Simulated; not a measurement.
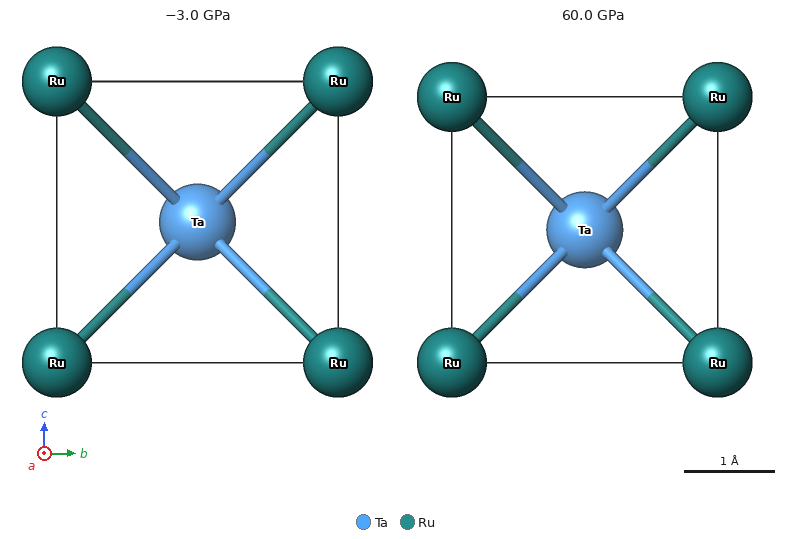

Solid TaRu (set up in Pm-3m), relaxed (cell and atoms) at several target pressures. The picture shows the first and the last member. The picture is a ball-and-stick view of the cell of the calculation, seen along the a axis.

Computed with an electronic-structure code: DFT PBEsol, scalar-relativistic, plane waves, PAW. Settings: plane-wave cutoff 420 eV; k-point mesh 14 × 14 × 14; occupations gaussian; smearing width 0.1 eV; no spin polarisation; cell and atoms relaxed; force threshold 0.008 eV/Å.

```tsv
pressure (GPa)	volume (Å³/atom)	a (Å)
−3.0	15.653	3.152
0.0	15.477	3.140
3.0	15.310	3.129
8.0	?	?
15.0	14.723	3.088
30.0	14.125	3.046
60.0	13.209	2.978
```

One row is withheld. What does the calculation give there?

Answer. Murnaghan's form V = V₀(1 + B′P/B₀)^(−1/B′), with V₀ = 15.477 Å³ from the row at zero pressure, fits the other rows with B₀ = 272 GPa and B′ = 3.98 (largest miss 0.002 Å³). At 8.0 GPa it gives 15.477 × (1 + 3.98 × 8.0/272)^(−1/3.98) = 15.052 Å³ per atom. The calculation gives 15.051 Å³/atom (a = 3.111 Å). The estimate is 0.001 Å³/atom too high. From the first member to the last: Ta–Ta 3.152 → 2.978 Å, Ru–Ta 2.729 → 2.579 Å.

The whole series:

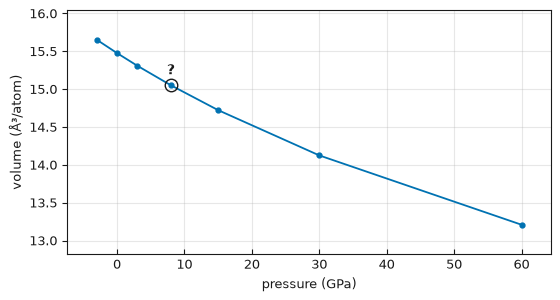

Run times: 7 of the runs behind this (inputs of 2 atoms) took 7.7 to 14 s of wall time each (median 12 s), on one thread of Intel Xeon 6975P-C (Granite Rapids), where recorded. For example: PBEsol cell relaxation, 7.7 s. Some hosts were shared with other jobs. The program was a development build.
